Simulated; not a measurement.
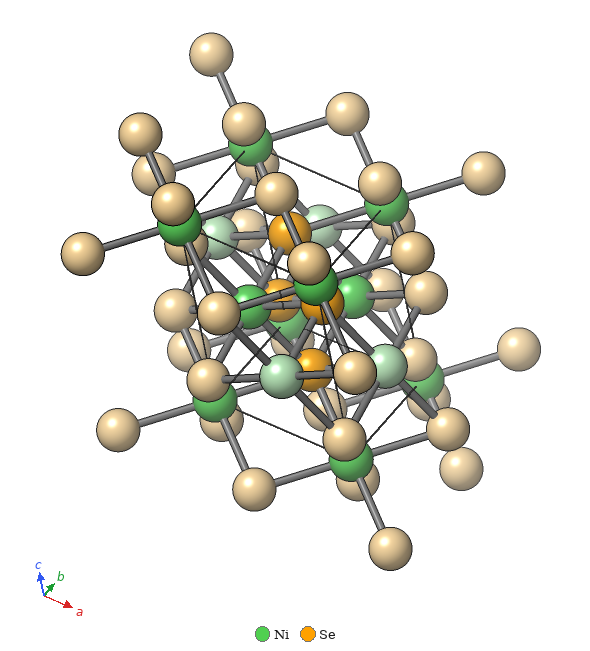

Ball-and-stick representation of a periodic structure, projected slightly off an axis. Atoms at the boundary of the cell (the run's own, in a reduced setting) (the box) are drawn once for each face, edge or corner they touch. Atoms just outside the outline that bond to atoms inside are added, in fainter colours.

```xyz
7
Lattice="0.0000 3.6065 0.0000 -3.1350 0.0000 -5.2854 -2.8957 -1.8033 5.2854" Properties=species:S:1:pos:R:3 pbc="T T T"
Ni    0.0000    0.0000    0.0000
Ni   -2.2316    0.0000    1.3213
Ni   -3.7991    1.8033   -1.3213
Se   -3.2029    0.0000   -2.8647
Se   -2.8278    1.8033    2.8647
Se   -1.6354    1.8033   -0.2220
Se   -4.3953    0.0000    0.2220
```

Electronic-structure method: DFT, PAW plane waves, PBE. Parameters: a basis cut at 420 eV, k-points about 0.34 Å⁻¹ apart, Fermi-Dirac smearing of 0.1 eV, no spin polarisation (a spin-restricted run, not always the ground state).

Question: How charged are the atoms, by the Bader scheme?

Answer: Ni +0.37 e; Se -0.30 to -0.25 e.

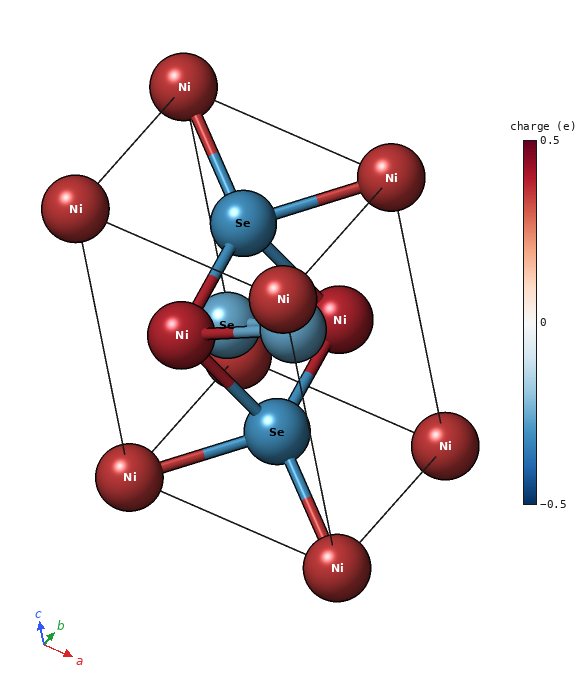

The atoms coloured by those charges.

Provenance: a structure as deposited in the Crystallography Open Database, scaled to 97.8 % of the listed volume; not relaxed. The program was used for an electronic-structure calculation on it.

At this level of theory the cell isn't at rest (force components up to 0.9 eV/Å), so its distances can differ from those at equilibrium, the more so the softer the solid.

Time and hardware: the run behind this (7 atoms in its input) took 90 s of wall time on one thread (processor not recorded). The program was a development build.
